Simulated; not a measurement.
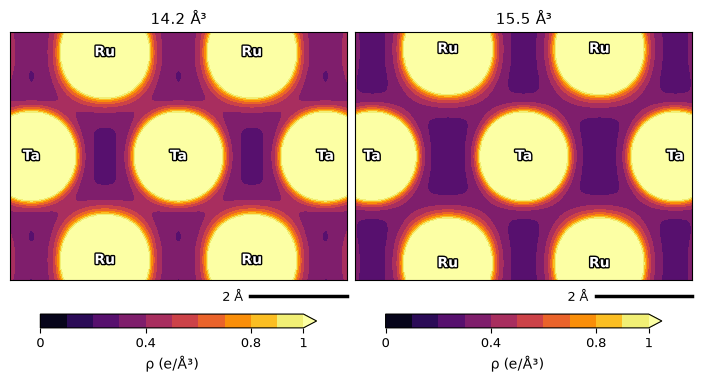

TaRu. The valence pseudo-density of cells scaled evenly to different volumes (given per atom above each panel), on the (101̄) plane of each (indices in the axes of the cell below), at one length scale and on one colour scale.

Level of theory: Kohn-Sham DFT of a periodic cell, PBEsol, built-in PAW.

Core electrons are frozen (PAW), and the valence fields are smoothed inside the atomic spheres.

The largest cell:

```xyz
2
Lattice="3.1414 0.0000 0.0000 0.0000 3.1414 0.0000 0.0000 0.0000 3.1414" Properties=species:S:1:pos:R:3 pbc="T T T"
Ta    1.5707    1.5707    1.5707
Ru    0.0000    0.0000    0.0000
```

| volume (Å³/atom) | Ta–Ru contact in the plane (Å) | ρ at its midpoint (e/Å³) | pressure (GPa) | 
| --- | --- | --- | --- |
| 14.15 | 2.639 | 0.422 | 30.0 | 
| 14.98 | 2.690 | ? | ? | 
| 15.50 | 2.721 | 0.372 | 0.0 | 

### What values belong in the row with question marks?

Over the known rows ln ρ falls by 1.54 per Å of Ta–Ru distance (the line through the two), which gives 0.390 e/Å³ at 2.690 Å; the calculation gives 0.389 e/Å³. For the pressure, a straight line in volume between the neighbouring rows gives 11.6 GPa; the calculation gives 10.0, lower because pressure rises ever faster on compression.

Run times: 3 timed runs behind this (PBEsol cell relaxation; inputs of 2 atoms) took 3.8 to 4.9 s of wall time each, on 2 threads of AMD EPYC 7R13 (Zen 3). Launch command: `dft run input.yaml --threads 2 --pin off --max-ram 5632MiB --backend cpu --events-out ev --progress --plain --runs-dir out`. The hosts were shared, and the program was a development build.
